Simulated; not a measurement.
Run report: Al, geometry relaxation (part 2 of 2)

Continued. System: Al (4 atoms in the cell). Method: DFT PBE, scalar-relativistic, plane waves, PAW, no spin polarisation; cutoff 420 eV, 18×18×6 k-mesh, Gaussian smearing of 0.1 eV. The structure derives from a Materials Project entry.

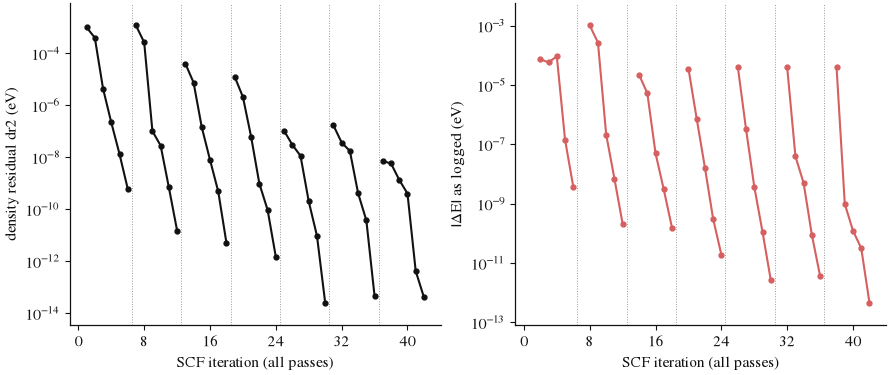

Figure 1. Convergence of the self-consistent field: density residual dr2 and size of the energy change against the SCF iteration. The dotted lines part the SCF passes of the relaxation: geometry steps, rejected trials and re-solves on a re-selected basis. The 7 passes take 6 iterations each, 42 in all.

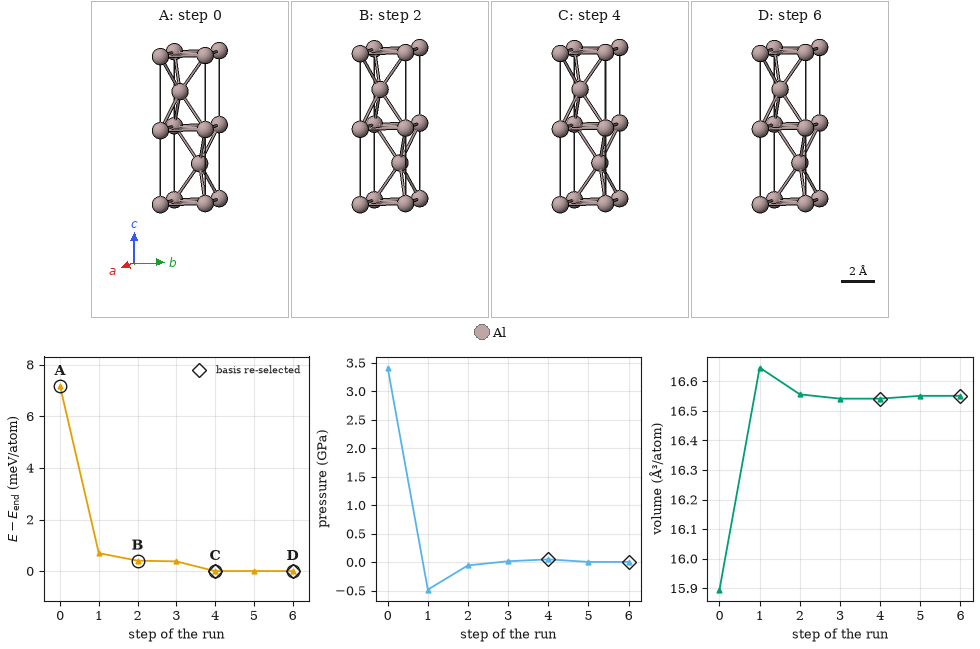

Figure 2. Frames of the relaxation (ball-and-stick view of the cell of the calculation, seen slightly off an axis) above the curves, on which the letters mark them (the first geometry is step 0 here and step 1 in the log).

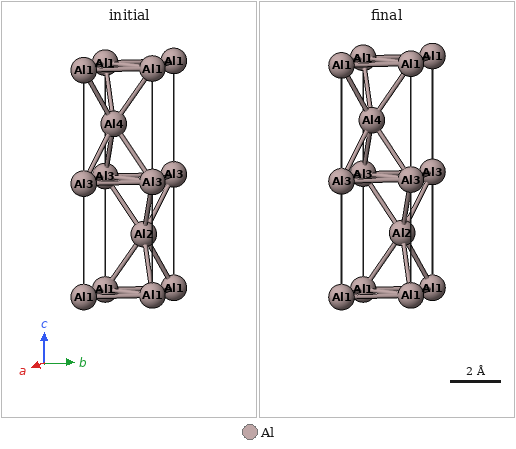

Figure 3. Before (left) and after (right) the relaxation, at one scale (ball-and-stick view of the cell of the calculation, seen slightly off an axis). The atoms keep their places relative to the cell (all moves are under 0.005 Å). The drawn cell changes as follows: a = b 2.827 → 2.854 Å (+1.0 %), c 9.186 → 9.383 Å (+2.1 %); the volume changes by +4.1 %. Distances before and after: Al1–Al2 2.817 → 2.867 Å, Al1–Al1 2.827 → 2.854 Å. The space group stays P6_3/mmc (No. 194). After 4 geometry steps the energy has fallen by 7.2 meV per atom. All forces vanish by symmetry, so only the cell relaxes. Pressure: 3.42 GPa at the start and 0.00 GPa at the end. The energy change given includes the shifts at the re-selections in mid-walk, which come without any move. A last SCF at the same geometry on a re-selected plane-wave basis shifts the energy by next to nothing (0.0 meV per atom). (Atoms are counted from 1 in the order of the input.)

```
basis re-selected at this cell: Δ(F+E_penalty+E_count) = -1.668e-5 eV, ΔP = +0.000 GPa vs the last step (what re-selecting the basis moved, of the pressure what is left beyond the Pulay correction that the steps carried, after the strain that the cell walked since its last selection, with what the two solves' SCF thresholds leave and, on support functions, any second-order correction that the steps lacked; it is no measure of the basis error at this ecutwfc). This SCF's stress stands 6.09e-3 GPa from its target on what of the cell is left free (relax.cell.stress_tol is 5.00e-2 GPa) and its largest allowed force component is 2.49e-17 eV/Å (relax.f_tol is 5.00e-3 eV/Å): within both
SCF converged after 6 iterations
Free energy (F): -2149.964430 eV
Harris-Foulkes:  -2149.964430 eV  (|F-HF|=0.00e0)
Internal energy: -2149.957130 eV  (E = F + TS)
E sigma→0 (E₀):  -2149.960780 eV
Entropy (-TS):   -0.007300 eV (-1.825 meV/atom)
Fermi energy:    7.905417 eV
--- Per-component energies (eV) ---
  E_band       = 42.024697
  E_kinetic    = 90.807966
  E_local      = 39.387473  (includes V_loc(G=0)·N_el)
  E_nonlocal   = 41.359307
  E_hartree    = 0.398117
  E_xc         = -158.843593
  E_vxc        = -115.708270  (∫ρ·V_xc dr)
  E_paw        = -1869.316564  (= ΣΔE_a)
  E_vpaw       = -14.618004  (= ΣTr[D̂ρ^β])
  E_aug_tail   = -0.000009  (compensation charges beyond the density's cutoff)
  E_ewald      = -293.749828
  E_smearing   = -0.007300  (= −TS)
  E_closure    = 0.000000  (closes the sum)
  Σ components = -2149.964430   (vs F -2149.964430, Δ=0.00e0)
--- Forces (eV/Å), atoms counted from 1 ---
  atom   1  Al    -0.00000000    -0.00000000     0.00000000
  atom   2  Al     0.00000000     0.00000000     0.00000000
  atom   3  Al     0.00000000    -0.00000000     0.00000000
  atom   4  Al    -0.00000000    -0.00000000     0.00000000
  max |Σ_I F_I| component: 2.31e-18 eV/Å
--- Stress (GPa, compression-positive) ---
        0.003590       0.000000       0.000000
        0.000000       0.003590       0.000000
        0.000000       0.000000       0.006088
  P = ⅓ Tr σ = 0.0044 GPa (0.044 kbar)
--- Band table (eV; the first three rows and the last of 148) ---
  k-point 0: bands = ["-3.1955", "-1.5281", "-1.5214", "3.3029", "3.4551", "11.2124", "11.2235", "18.6280", "18.6280", "18.8008", "18.8008", "19.7471", "19.7471", "19.9156"]
  k-point 1: bands = ["-3.1488", "-2.0332", "-0.9261", "2.3451", "4.4952", "9.7280", "12.7712", "18.6646", "18.6646", "18.8382", "18.8382", "19.1892", "19.5282", "19.5282"]
  k-point 2: bands = ["-3.0089", "-2.4505", "-0.2385", "1.3989", "5.6876", "8.3071", "14.3780", "17.6618", "18.7732", "18.7732", "18.9448", "18.9448", "19.2317", "19.2317"]
  k-point 147: bands = ["4.9084", "4.9084", "5.0556", "5.0556", "5.0857", "5.0857", "7.7408", "7.7408", "8.3466", "8.3466", "9.0084", "9.0084", "13.9701", "13.9701"]
--- Relaxed structure (5 steps of the walk, 5 accepted, 2 SCFs on fresh bases) ---
  F+E_penalty+E_count = -2149.96443023 eV   max|allowed force component| = 2.486e-17 eV/Å   (the final SCF, on the basis selected at the relaxed cell)
  cell:  # Å, volume = 66.2045 Å³
    - [2.8543223329854897, 0.0, 0.0]
    - [-1.4271611664927448, 2.4719156509546996, 0.0]
    - [0.0, 0.0, 9.383192585418975]
  atoms:
    - { symbol: Al, position: [4.969365876221564e-33, 1.9809223982352483e-34, -3.521623006692444e-36] }
    - { symbol: Al, position: [0.33333333333333337, 0.6666666666666667, 0.25] }
    - { symbol: Al, position: [4.978299930330738e-33, 1.8580109774553983e-34, 0.5] }
    - { symbol: Al, position: [0.6666666666666667, 0.33333333333333337, 0.75] }
```

### Trajectory as extended XYZ (Å, eV, eV/Å), 7 frames, from step=1 to step=7
```
4
Lattice="2.8271 0.0000 0.0000 -1.4135 2.4483 0.0000 0.0000 0.0000 9.1860" Properties=species:S:1:pos:R:3:forces:R:3 step=1 energy=-2149.93575 pressure_GPa=3.42
Al    0.0000    0.0000    0.0000    0.0000   0.0000   0.0000
Al    0.0000    1.6322    2.2965    0.0000   0.0000   0.0000
Al    0.0000    0.0000    4.5930    0.0000   0.0000   0.0000
Al    1.4135    0.8161    6.8895    0.0000   0.0000   0.0000
4
Lattice="2.8652 0.0000 0.0000 -1.4326 2.4813 0.0000 0.0000 0.0000 9.3659" Properties=species:S:1:pos:R:3:forces:R:3 step=2 energy=-2149.96164 pressure_GPa=-0.48
Al    0.0000    0.0000    0.0000    0.0000   0.0000   0.0000
Al    0.0000    1.6542    2.3415    0.0000   0.0000   0.0000
Al    0.0000    0.0000    4.6829    0.0000   0.0000   0.0000
Al    1.4326    0.8271    7.0244    0.0000   0.0000   0.0000
4
Lattice="2.8567 0.0000 0.0000 -1.4284 2.4740 0.0000 0.0000 0.0000 9.3702" Properties=species:S:1:pos:R:3:forces:R:3 step=3 energy=-2149.96281 pressure_GPa=-0.06
Al    0.0000    0.0000    0.0000    0.0000   0.0000   0.0000
Al    0.0000    1.6493    2.3426    0.0000   0.0000   0.0000
Al    0.0000    0.0000    4.6851    0.0000   0.0000   0.0000
Al    1.4284    0.8247    7.0277    0.0000   0.0000   0.0000
4
Lattice="2.8538 0.0000 0.0000 -1.4269 2.4714 0.0000 0.0000 0.0000 9.3814" Properties=species:S:1:pos:R:3:forces:R:3 step=4 energy=-2149.96292 pressure_GPa=0.02
Al    0.0000    0.0000    0.0000    0.0000   0.0000   0.0000
Al    0.0000    1.6476    2.3453    0.0000   0.0000   0.0000
Al    0.0000    0.0000    4.6907    0.0000   0.0000   0.0000
Al    1.4269    0.8238    7.0360    0.0000   0.0000   0.0000
4
Lattice="2.8538 0.0000 0.0000 -1.4269 2.4714 0.0000 0.0000 0.0000 9.3814" Properties=species:S:1:pos:R:3:forces:R:3 step=5 energy=-2149.96442 pressure_GPa=0.05
Al    0.0000    0.0000    0.0000    0.0000   0.0000   0.0000
Al    0.0000    1.6476    2.3453    0.0000   0.0000   0.0000
Al    0.0000    0.0000    4.6907    0.0000   0.0000   0.0000
Al    1.4269    0.8238    7.0360    0.0000   0.0000   0.0000
4
Lattice="2.8543 0.0000 0.0000 -1.4272 2.4719 0.0000 0.0000 0.0000 9.3832" Properties=species:S:1:pos:R:3:forces:R:3 step=6 energy=-2149.96441 pressure_GPa=0.00
Al    0.0000    0.0000    0.0000    0.0000   0.0000   0.0000
Al    0.0000    1.6479    2.3458    0.0000   0.0000   0.0000
Al    0.0000    0.0000    4.6916    0.0000   0.0000   0.0000
Al    1.4272    0.8240    7.0374    0.0000   0.0000   0.0000
4
Lattice="2.8543 0.0000 0.0000 -1.4272 2.4719 0.0000 0.0000 0.0000 9.3832" Properties=species:S:1:pos:R:3:forces:R:3 step=7 energy=-2149.96443 pressure_GPa=0.00
Al    0.0000    0.0000    0.0000    0.0000   0.0000   0.0000
Al    0.0000    1.6479    2.3458    0.0000   0.0000   0.0000
Al    0.0000    0.0000    4.6916    0.0000   0.0000   0.0000
Al    1.4272    0.8240    7.0374    0.0000   0.0000   0.0000
```

This output came from the following input.

### The input
```yaml
crystal:
  lattice:
    - [2.8270770242, 0.0, 0.0]
    - [-1.4135385121, 2.4483205214, 0.0]
    - [0.0, 0.0, 9.18599307]
  atoms:
    - { symbol: Al, position: [0.0, 0.0, 0.0] }
    - { symbol: Al, position: [0.33333333, 0.66666667, 0.25] }
    - { symbol: Al, position: [0.0, 0.0, 0.5] }
    - { symbol: Al, position: [0.66666667, 0.33333333, 0.75] }
basis:
  ecutwfc: 420
kpoints:
  mp_grid: { grid: [18, 18, 6] }
hamiltonian:
  xc: pbe
scf:
  occupations: { method: gaussian, width: 0.1 }
output:
  forces: true
  stress: true
  eigenvalues: true
relax:
  adjacent_minimum: "off"
  f_tol: 0.005
  max_steps: 80
  cell: { stress_tol: 0.05 }
```

Launch command:
```bash
dft run input.yaml --threads 1 --pin off --max-ram 2560MiB --backend cpu --events-out ev --progress --plain --runs-dir out
```

### Key numbers

| quantity | value |
| --- | --- |
| outcome | converged |
| space group (tolerance 0.01 Å) | P6₃/mmc (194) |
| electrons treated | 12 |
| free energy | −2149.9644 eV |
| Fermi energy | 7.905 eV |
| gap on the k-point mesh | none (metallic) |
| pressure | 0.00 GPa |
| final volume | 66.20 Å³ |
| largest force (length of the vector) at the end | under 0.001 eV/Å |
| final cell | a = 2.854 Å, b = 2.854 Å, c = 9.383 Å, α = 90.00°, β = 90.00°, γ = 120.00° |
| hardware | 1 thread of AMD EPYC 7571, 32 GiB of memory available, shared host |
| wall time | 96 s |
| peak memory | 0.49 GiB |
